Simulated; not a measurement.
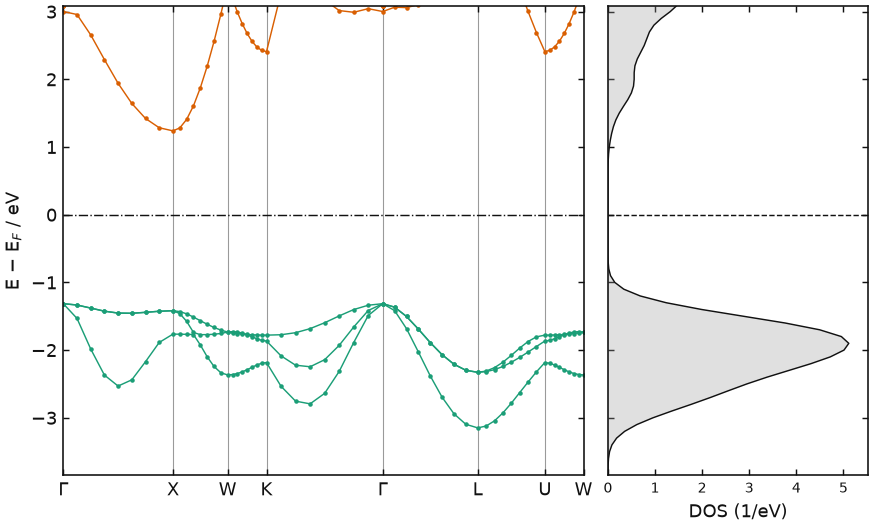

Band structure and density of states. Energies are counted from the Fermi level. The path runs straight from each named point to the next. The DOS curve is built from the levels of the k mesh with Gaussians 0.55 eV wide, which also blur the band edges; ripples of that width can come from the mesh.

The input:

```yaml
crystal:
  lattice:
    - [0.0, 3.19375, 3.19375]
    - [3.19375, 0.0, 3.19375]
    - [3.19375, 3.19375, 0.0]
  atoms:
    - { symbol: Ba, position: [0.0, 0.0, 0.0] }
    - { symbol: S, position: [0.5, 0.5, 0.5] }
kpoints:
  mp_grid: { grid: [7, 7, 7] }
  band_path:
    path:
      - [0.0, 0.0, 0.0]
      - [0.5, 0.0, 0.5]
      - [0.5, 0.25, 0.75]
      - [0.375, 0.375, 0.75]
      - [0.0, 0.0, 0.0]
      - [0.5, 0.5, 0.5]
      - [0.625, 0.25, 0.625]
      - [0.5, 0.25, 0.75]
    npoints: 8
scf:
  occupations: { method: fermi_dirac, width: 0.05 }
hamiltonian:
  xc: r2scan
  pseudopotentials: { kind: all_electron, lapw: { basis_error: 0.001 } }
output:
  forces: true
  stress: true
  eigenvalues: true
```

System: rocksalt BaS, space group Fm-3m (No. 225), 2 atoms in the primitive cell.

Computed with an electronic-structure code: r2SCAN, all-electron LAPW, no spin polarisation, no spin-orbit coupling, 7×7×7 k mesh, Fermi-Dirac smearing of 0.05 eV.

> Read off the fundamental gap and say whether it is direct.

A semiconductor. The gap along this path is 2.55 eV and indirect, from the valence-band top at Γ to the conduction-band bottom at X; the smallest direct gap is 2.66 eV, at X.

> What are the direct gaps at X, K and U?

The direct gaps are 2.66 eV at X, 4.19 eV at K and 4.19 eV at U.

> How many bands meet at the valence-band top?

Three bands meet at the valence-band top at Γ: it is triply degenerate (spin aside).

Spin-orbit coupling is left out, which matters for Ba. LDA, GGA and most meta-GGA functionals understate gaps.

Timing: the r2SCAN band structure behind this (2 atoms in its input) needed 9.6 s (wall time) on one thread of Intel Xeon Platinum 8488C (Sapphire Rapids), with a peak memory of 0.35 GiB. Command: `dft run input.yaml --threads 1 --pin off --max-ram 3072MiB --backend cpu --events-out ev --progress --plain --runs-dir out`. The host was shared with other jobs. The program was a development build.
